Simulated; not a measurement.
# Single-point calculation of SnO

SnO (slab, 8 atoms in the cell), computed with DFT PBE+D3(BJ), scalar-relativistic, plane waves, PAW, PAW set soft_1, no spin polarisation.

The structure derives from an entry of the Crystallography Open Database. Figures and captions count atoms from 1; the log counts them from 0 in places.

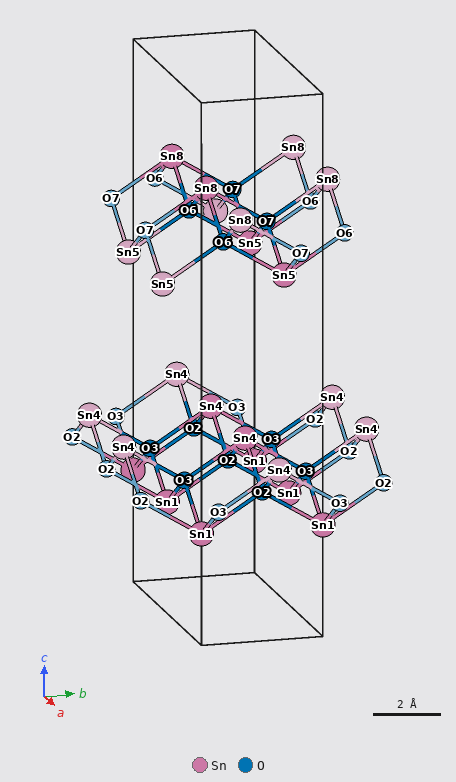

Fig. 1: The input geometry (ball-and-stick view of the 2 × 1 repeat of the cell, with the vacuum cut short, seen slightly off an axis; neighbours outside the cell are drawn fainter; atoms are numbered from 1 in the order of the input). An atom can appear more than once, as a periodic image. Near neighbours in the periodic cell (some may lie outside the picture): Sn has 4 O at 2.25 Å; O has 4 Sn at 2.25 Å.

### The input
```yaml
crystal:
  lattice:
    - [3.820152616, 0.0002954389, 0.0]
    - [-0.0003145156, 3.8201526145, 0.0]
    - [0.0, 0.0, 22.2260756252]
  atoms:
    - { symbol: Sn, position: [0.9999453016, 0.9999453016, 0.202464892] }
    - { symbol: O, position: [0.9999461184, 0.4999461184, 0.2556240248] }
    - { symbol: O, position: [0.4999461184, 0.9999461184, 0.2556240248] }
    - { symbol: Sn, position: [0.4999453016, 0.4999453016, 0.3087831576] }
    - { symbol: Sn, position: [0.7499453016, 0.7499453016, 0.5472418081] }
    - { symbol: O, position: [0.7499461184, 0.2499461184, 0.6004009409] }
    - { symbol: O, position: [0.2499461184, 0.7499461184, 0.6004009409] }
    - { symbol: Sn, position: [0.2499453016, 0.2499453016, 0.6535600738] }
basis:
  ecutwfc: 420
kpoints:
  mp_grid: { grid: [7, 7, 1] }
hamiltonian:
  xc: pbe
  pseudopotentials: { kind: paw, paw: { folder: soft_1 } }
  dispersion: d3bj
scf:
  occupations: { method: gaussian, width: 0.05 }
output:
  forces: true
  eigenvalues: true
  write_density: true
  write_potential: true
  elf: true
  volumetric_format: npy
efield:
  axis: 3
  dipole_correction: true
  ramp_width: 0.04
```

Machine: 2 threads of Arm Neoverse N1, 98 GiB of memory available, shared host.

Run as:
```bash
dft run input.yaml --threads 2 --pin off --max-ram 6144MiB --backend cpu --events-out ev --progress --plain --runs-dir out
```

### What the program printed
```
Engine: dft, aarch64-unknown-linux-gnu
Pseudopotentials: kind: paw
Pseudopotential: Sn, paw, valence charge 14, recommended cutoff 420 eV (normal), [file]
Pseudopotential: O, paw, valence charge 6, recommended cutoff 420 eV (normal), [file]
Functional definition: PBE
  parameter kappa = 0.804
  parameter beta = 0.06672455060314922
  exchange = pbe_x(kappa = kappa, mu = beta*pi^2/3)
  correlation = pbe_c(beta = beta)
Crystal: 8 atoms, lattice volume = 324.358 Å³
Basis set: ecut = 420 eV, 6355 PW (Γ), exchange–correlation on 54×54×300 points (8 copies of the dense FFT grid, shifted against one another)
Bands: 48, of which v1, the nominal top of the filled ones, is band 40 counted from 1 (39 counted from 0)
Symmetry: 2 space group operations
k-points: 16 of 49 (time reversal used)
Non-local potential: Sn, projectors of the file, l = 0: 2, l = 1: 2, l = 2: 2, l = 3: 1
Non-local potential: O, projectors of the file, l = 0: 2, l = 1: 2, l = 2: 1
PAW form: soft (Blöchl's): semilocal exchange-correlation on the pseudo side does not see the compensation charge
PAW one-centre angular grid: Sn, 590 points (default); XC on 64 Gauss nodes
PAW one-centre angular grid: O, 110 points (default); XC on 64 Gauss nodes
Initial density: superposition of atomic densities (neutral atoms: chi_scale 0, normalization atom)
Initial wavefunctions: pseudopotential atomic-orbital guess
Functional: x = pbe(κ = 0.804, μ = 0.2195149727645171), c = pbe(β = 0.06672455060314922)
SCF iter   1: F=—  HF=-26376.195205 eV  |F-HF|=—  |Δ(HF+E_count)|=         —  Δρ=9.28e-2  dr2=3.32e1  ethr=3.10e-3  p=-0.000 e·Å  D=-2.68e-7 V/Å  ΔV_dip=0.00 eV  dr2_dipole=6.16e-9  V_vac-E_F(+/−)=5.68/5.68 eV  ⟨swp⟩=7.1  Hψ=2931  notcnv=0
efield: sawtooth ramp at fractional position 0.9080 (placed from the atoms, in the widest stretch of the axis that holds none; the zero of the levels goes with the place), width 0.0400; the density the first Hamiltonian is built on has a dipole p = -0.000 e·Å; the dipole correction subtracts the counter field D = -2.68e-7 V/Å, which shifts the + side's vacuum level by +0.00 eV against the − side's; the planar-averaged density in the ramp window peaks in size at 2.3e-5 e/Å³
preconditioner: auto → Resta (q_TF=auto, 2.161 Å⁻¹)  ε∞=2.0  [insulator: Δε(μ)=3.652 eV  Ē_g=18.172 eV  σ=0.050 eV  W_gap=1.00  n_scr=50 (ndim 8)  ℏωp=18.4 eV  f_vac=0.467  D(μ)=0.00/eV (n_scr^D=0)  ε∞_Penn≈2.0  vacuum switching on, ρ_ref=2.4e-2 e/Å³]
SCF iter   2: F=—  HF=-26370.096001 eV  |F-HF|=—  |Δ(HF+E_count)|=    6.10e0  Δρ=6.57e-2  dr2=1.05e1  ethr=3.10e-3  p=-0.000 e·Å  D=-2.62e-5 V/Å  ΔV_dip=0.00 eV  dr2_dipole=1.46e-8  V_vac-E_F(+/−)=3.19/3.19 eV  ⟨swp⟩=4.8  Hψ=2011  notcnv=0  defer=51
SCF iter   3: F=—  HF=-26368.136279 eV  |F-HF|=—  |Δ(HF+E_count)|=    1.96e0  Δρ=1.43e-2  dr2=6.26e-1  ethr=3.10e-3  p=-0.000 e·Å  D=-4.28e-6 V/Å  ΔV_dip=0.00 eV  dr2_dipole=2.98e-9  V_vac-E_F(+/−)=4.19/4.19 eV  ⟨swp⟩=3.0  Hψ=1364  notcnv=0  defer=53
SCF iter   4: F=—  HF=-26368.083525 eV  |F-HF|=—  |Δ(HF+E_count)|=   5.28e-2  Δρ=5.91e-3  dr2=1.88e-1  ethr=7.83e-4  p=0.000 e·Å  D=6.65e-5 V/Å  ΔV_dip=-0.00 eV  dr2_dipole=3.68e-8  V_vac-E_F(+/−)=3.66/3.66 eV  ⟨swp⟩=3.1  Hψ=1238  notcnv=0  defer=53
SCF iter   5: F=—  HF=-26368.050500 eV  |F-HF|=—  |Δ(HF+E_count)|=   3.30e-2  Δρ=1.93e-3  dr2=1.92e-2  ethr=2.35e-4  p=-0.000 e·Å  D=-3.22e-6 V/Å  ΔV_dip=0.00 eV  dr2_dipole=3.66e-9  V_vac-E_F(+/−)=3.85/3.85 eV  ⟨swp⟩=2.2  Hψ=958  notcnv=0  defer=53
SCF iter   6: F=—  HF=-26368.047635 eV  |F-HF|=—  |Δ(HF+E_count)|=   2.87e-3  Δρ=6.10e-4  dr2=3.16e-3  ethr=2.40e-5  p=0.000 e·Å  D=6.75e-5 V/Å  ΔV_dip=-0.00 eV  dr2_dipole=1.05e-7  V_vac-E_F(+/−)=3.90/3.90 eV  ⟨swp⟩=2.4  Hψ=1050  notcnv=0  defer=53
SCF iter   7: F=—  HF=-26368.047181 eV  |F-HF|=—  |Δ(HF+E_count)|=   4.54e-4  Δρ=3.57e-4  dr2=6.45e-4  ethr=3.94e-6  p=-0.000 e·Å  D=-5.85e-6 V/Å  ΔV_dip=0.00 eV  dr2_dipole=4.75e-10  V_vac-E_F(+/−)=3.93/3.93 eV  ⟨swp⟩=2.1  Hψ=924  notcnv=0  defer=53
SCF iter   8: F=—  HF=-26368.047031 eV  |F-HF|=—  |Δ(HF+E_count)|=   1.50e-4  Δρ=3.69e-5  dr2=4.20e-6  ethr=8.06e-7  p=0.000 e·Å  D=4.12e-6 V/Å  ΔV_dip=-0.00 eV  dr2_dipole=4.59e-10  V_vac-E_F(+/−)=3.92/3.92 eV  ⟨swp⟩=2.0  Hψ=968  notcnv=0  defer=53
SCF iter   9: F=—  HF=-26368.046818 eV  |F-HF|=—  |Δ(HF+E_count)|=   2.13e-4  Δρ=2.48e-5  dr2=1.92e-6  ethr=5.25e-9  p=-0.000 e·Å  D=-4.39e-6 V/Å  ΔV_dip=0.00 eV  dr2_dipole=7.12e-10  V_vac-E_F(+/−)=3.92/3.92 eV  ⟨swp⟩=3.1  Hψ=1498  notcnv=0  defer=53
SCF iter  10: F=—  HF=-26368.046818 eV  |F-HF|=—  |Δ(HF+E_count)|=   1.83e-7  Δρ=5.71e-6  dr2=1.09e-7  ethr=1.25e-10  p=0.000 e·Å  D=9.12e-7 V/Å  ΔV_dip=-0.00 eV  dr2_dipole=2.91e-11  V_vac-E_F(+/−)=3.92/3.92 eV  ⟨swp⟩=19.6  Hψ=7546  notcnv=0
SCF iter  11: F=-26368.046818 eV  HF=-26368.046818 eV  |F-HF|=1.24e-10  |Δ(HF+E_count)|=   1.45e-8  Δρ=1.32e-6  dr2=4.51e-9  ethr=1.25e-10  p=-0.000 e·Å  D=-1.83e-7 V/Å  ΔV_dip=0.00 eV  dr2_dipole=4.09e-14  V_vac-E_F(+/−)=3.92/3.92 eV  ⟨swp⟩=10.5  Hψ=5573  notcnv=0
SCF 1 converged in 11 iterations: F = -26368.046818 eV  dr2 = 4.51e-9
  greatest PAW one-centre occupation: 0.993 electrons in one spin orbital (limit 2), on the Sn atom at site 4 (counted from 0), in its partial waves of l = 2
```

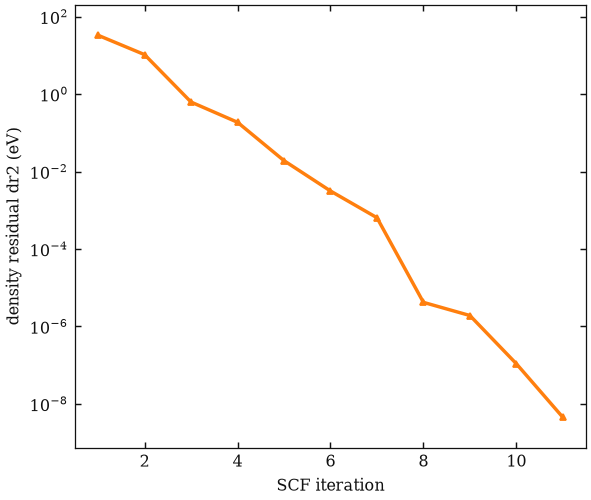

Fig. 2: Convergence of the self-consistent field: density residual dr2 against the SCF iteration. The residual falls at every step.

```
WARN: The output density's exchange-correlation potential varies sharply where the density is thin. Do not read a vacuum level from v_tot or v_xc, or from such a field of the output density. On a cell that repeats whose density bears no net charge and no dipole along the vacuum's axis use v_es (v_loc + v_h of the components); under efield.dipole_correction with no amplitude use v_es + v_field, which holds any external_charges[].barrier, or the levels of the report's work_function block, which leave it out; under a non-zero efield.amplitude the vacuum is tilted and has no level; on a cell that repeats and bears such a dipole with no correction it is tilted too, and efield.dipole_correction with no amplitude gives each side of its ramp a level where efield: is served; in a cell that repeats whose density bears a net charge (total_charge, or a fill off its count) it is curved and has none; of a slab under crystal.periodic whose density bears no net charge use v_es, which has a level on each side, short of where the two are joined; of another it falls or rises all the way out and has none; of a slab beside external_charges read slab_vacuum_level instead, which it has where they leave it neutral. The grid or the basis barely resolves most such structure, and the values can differ between equally converged runs; as a rule a tighter scf.convergence.dr2_threshold does not remove it. Where the density itself ripples (under the LDA too) a higher basis.ecutwfc lessens it. The files hold the spikes' plane waves up to the density's cutoff. Files: v_tot_of_output_density and the like, and their columns of v_z.tsv (output.write_potential); v_xc_of_output_density and the like, and their columns of v_comp_z.tsv (output.write_potential_components). Measured: with its Gaussian average of σ = 0.25 Å subtracted twice, the exchange-correlation potential is over 0.1 eV at 1050 of the grid points where the equally averaged density (valence and model cores) is under 1e-3 e/Å³, and 0.478 eV at the most among them, at an averaged density of 5.3e-7 e/Å³. The input density's (outcome.potential() and, of a run that writes arrays, v_tot and v_xc) is over 0.1 eV, so measured, at 1003 points of its own thin density, 0.447 eV at the most. See output.write_potential in the manual, Limitations
SCF converged after 11 iterations
Free energy (F): -26368.046818 eV
Harris-Foulkes:  -26368.046818 eV  (|F-HF|=1.24e-10)
Internal energy: -26368.046818 eV  (E = F + TS)
E sigma→0 (E₀):  -26368.046818 eV
Fermi energy:    2.237683 eV
Dipole field:    D = 0.000000 V/Å  (p = 0.000000 e·Å, saw-weighted, corrected)
Work function:   Φ+ = 3.9213 eV   Φ− = 3.9213 eV
Levels:          The Fermi level and band energies are counted from a zero that moves with the ramp; work functions are not
--- Per-component energies (eV) ---
  E_band       = -990.313908
  E_kinetic    = 1341.659941
  E_local      = -32287.825365  (includes V_loc(G=0)·N_el)
  E_nonlocal   = 789.981486
  E_hartree    = 15656.158887
  E_xc         = -787.954659
  E_vxc        = -683.212348  (∫ρ·V_xc dr)
  E_paw        = -18126.202786  (= ΣΔE_a)
  E_vpaw       = -1463.243276  (= ΣTr[D̂ρ^β])
  E_aug_tail   = 0.004185  (compensation charges beyond the density's cutoff)
  E_efield     = 0.000000  (sawtooth field / dipole correction)
  E_vefield    = 0.000000  (∫n·V_field dr)
  E_ewald      = 7047.301502
  E_disp       = -1.170009  (pairwise vdW)
  E_smearing   = -0.000000  (= −TS)
  E_closure    = -0.000000  (closes the sum)
  Σ components = -26368.046818   (vs F -26368.046818, Δ=0.00e0)
--- Forces (eV/Å), atoms counted from 1 ---
  atom   1  Sn    -0.00032779    -0.00032784     0.00654674
  atom   2  O     -0.00179962     0.00061589     0.00195843
  atom   3  O      0.00061618    -0.00179952     0.00195843
  atom   4  Sn    -0.00046000    -0.00046007     0.03896348
  atom   5  Sn     0.00048055     0.00048063    -0.03896809
  atom   6  O     -0.00063629     0.00177831    -0.00195960
  atom   7  O      0.00177841    -0.00063601    -0.00195960
  atom   8  Sn     0.00034854     0.00034860    -0.00653701
  max |Σ_I F_I| component: 2.75e-6 eV/Å
--- Band table (eV; the first three rows and the last of 16) ---
  k-point 0: bands = ["-19.8168", "-19.8168", "-19.4574", "-19.4574", "-19.4137", "-19.4137", "-19.4137", "-19.4137", "-19.4043", "-19.4043", "-19.3719", "-19.3719", "-19.3672", "-19.3672", "-19.3383", "-19.3382", "-19.3320", "-19.3320", "-19.3320", "-19.3320", "-17.8826", "-17.8825", "-15.3834", "-15.3834", "-6.1380", "-6.1231", "-3.8816", "-3.8815", "-3.8815", "-3.8815", "-2.9892", "-2.9112", "-1.3013", "-1.3012", "-0.8952", "-0.8951", "-0.8951", "-0.8951", "0.6022", "0.8117", "3.6347", "3.9460", "3.9464", "4.4071", "5.8904", "6.3933", "6.3934", "6.3938"]
  k-point 1: bands = ["-19.8074", "-19.8074", "-19.4574", "-19.4574", "-19.4164", "-19.4164", "-19.4131", "-19.4131", "-19.4085", "-19.4085", "-19.3980", "-19.3980", "-19.3691", "-19.3691", "-19.3608", "-19.3607", "-19.3326", "-19.3326", "-19.3237", "-19.3237", "-17.7205", "-17.7204", "-15.4788", "-15.4788", "-6.0872", "-6.0743", "-3.8772", "-3.8754", "-3.7547", "-3.7547", "-3.2385", "-3.1892", "-1.5248", "-1.5195", "-1.0721", "-1.0720", "-0.8725", "-0.8333", "0.6370", "0.8305", "4.0748", "4.3487", "4.3625", "4.8679", "5.5600", "5.6357", "6.1478", "6.5711"]
  k-point 2: bands = ["-19.7813", "-19.7812", "-19.5492", "-19.5492", "-19.4223", "-19.4223", "-19.4176", "-19.4176", "-19.4127", "-19.4127", "-19.4098", "-19.4098", "-19.3616", "-19.3615", "-19.3439", "-19.3439", "-19.3354", "-19.3354", "-19.3199", "-19.3198", "-17.3096", "-17.3095", "-15.7658", "-15.7658", "-5.9149", "-5.9059", "-3.9886", "-3.9725", "-3.7150", "-3.7103", "-3.3906", "-3.3905", "-1.9286", "-1.9261", "-1.5464", "-1.5463", "-0.6875", "-0.5999", "0.6633", "0.8071", "4.4724", "4.5952", "4.6943", "4.9357", "5.2119", "5.7118", "5.9388", "6.1646"]
  k-point 15: bands = ["-19.7515", "-19.7515", "-19.7373", "-19.7372", "-19.4241", "-19.4241", "-19.4231", "-19.4231", "-19.3916", "-19.3915", "-19.3903", "-19.3903", "-19.3282", "-19.3282", "-19.3253", "-19.3253", "-19.3122", "-19.3122", "-19.3105", "-19.3104", "-16.3330", "-16.3330", "-16.2032", "-16.2032", "-6.6378", "-6.6370", "-6.5056", "-6.5046", "-3.2444", "-3.2407", "-3.0146", "-3.0146", "-0.5089", "-0.5089", "-0.2769", "-0.2768", "-0.0370", "0.0075", "0.1824", "0.2297", "3.7699", "3.8720", "4.0849", "4.0852", "5.7436", "5.9689", "6.0140", "6.0570"]
```

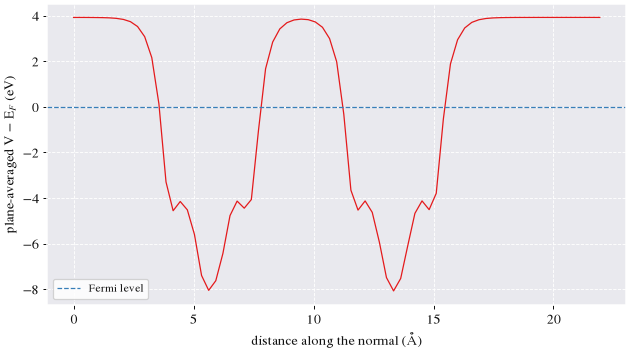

Fig. 3: Plane average of the electrostatic potential energy of an electron across the cell, from the Fermi level. The vacuum level lies 3.92 eV above the Fermi level.

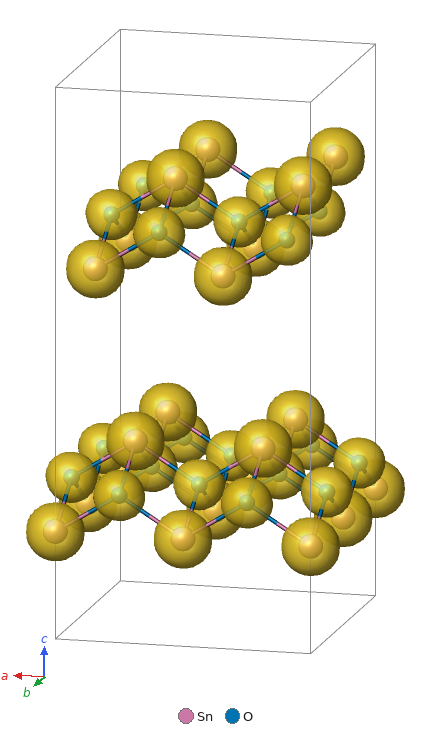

Fig. 4: Isosurface of the valence charge density (pseudo) at 1 e/Å³ (yellow), seen at an oblique angle. Sticks mark near contacts. At this value the density breaks into separate islands; it holds about 70 % of the electrons treated as valence (semicore included). It is pinched off along the Sn–O (2.25 Å) contacts. On the grid the lowest density along these lines, outside the cores, is 0.44 e/Å³ (Sn–O, 2.25 Å). In a PAW calculation such maps are meaningful between the atoms, not at the nuclei.

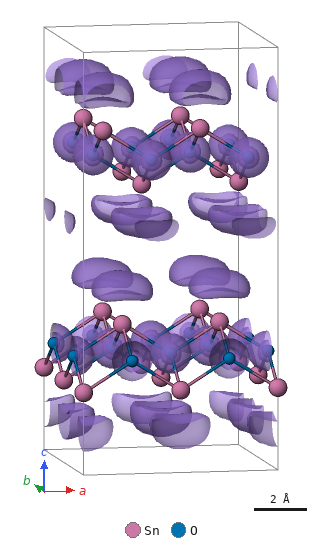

Fig. 5: Isosurface of the electron localisation function at 0.75 (purple), seen slightly off an axis. Only the valence region is drawn (cores and ρ < 0.01 e/Å³ removed). Sticks mark near contacts. Values along some short contacts: Sn–O (2.25 Å): the ELF is about 0.20 at the midpoint.

### Key numbers

- outcome: converged
- electrons treated: 80
- free energy: −26368.0468 eV
- vacuum level above the Fermi level, top face: 3.92 eV
- vacuum level above the Fermi level, bottom face: 3.92 eV
- Fermi energy: 2.238 eV
- gap on the k-point mesh: 2.80 eV
- vacuum level above the Fermi level (upper face): 3.92 eV
- largest force (length of the vector): 0.039 eV/Å
- wall time: 38 s (CPU time 74 s)
- peak memory: 0.57 GiB

### Notes

The program warns: the exchange-correlation potential is rough where the density is thin.
